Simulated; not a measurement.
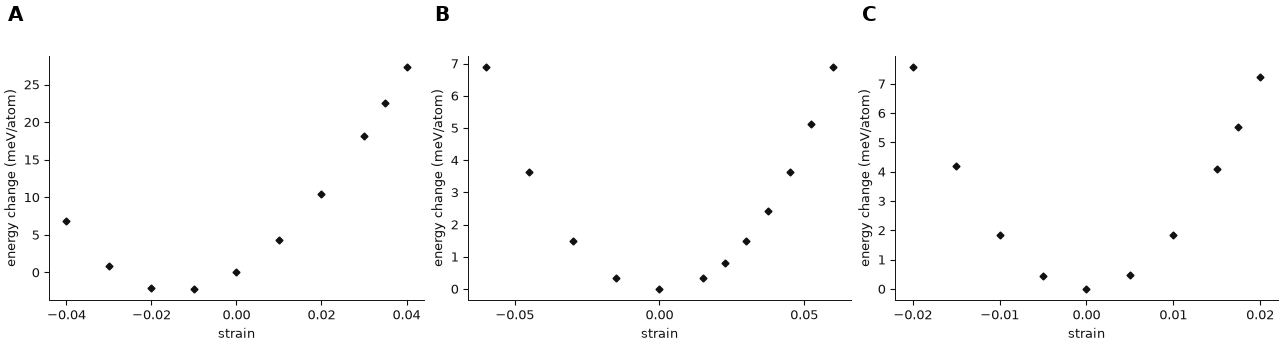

Each panel shows the energy change against strain for one of these solids: Bi, Im-3m (No. 229), 31.1 Å³/atom, strain pattern [0, 0, 0, 0, 1, 0]; SnSe, Fm-3m (No. 225), 27.3 Å³/atom, strain pattern [0, 0, 1, 0, 0, 0]; ZrO₂, Fm-3m (No. 225), 10.8 Å³/atom, strain pattern [0, 0, 1, 0, 0, 0].

Computed with an electronic-structure code: homogeneous strain of a crystal along one Voigt pattern with engineering shear, fractional coordinates fixed, by plane-wave density functional theory with PAW datasets, free energies less that of the undisturbed cell, pressure positive in compression; scalar-relativistic. Level: PBEsol, no spin polarisation.

**Which panel belongs to which solid?**

A is SnSe (energy change from −2.20 meV/atom to 27.32 meV/atom); B is Bi (energy change from 0.00 meV/atom to 6.89 meV/atom); C is ZrO₂ (energy change from 0.00 meV/atom to 7.57 meV/atom).

For Bi, limits of the calculation: reference crystal is not relaxed.

For SnSe, limits of the calculation: reference crystal is not relaxed.

Time and hardware: 28 of the runs behind this (PBEsol single point) took 1.1 to 18 s of wall time each (median 2.9 s), on one thread (processor not recorded). The program was a development build.
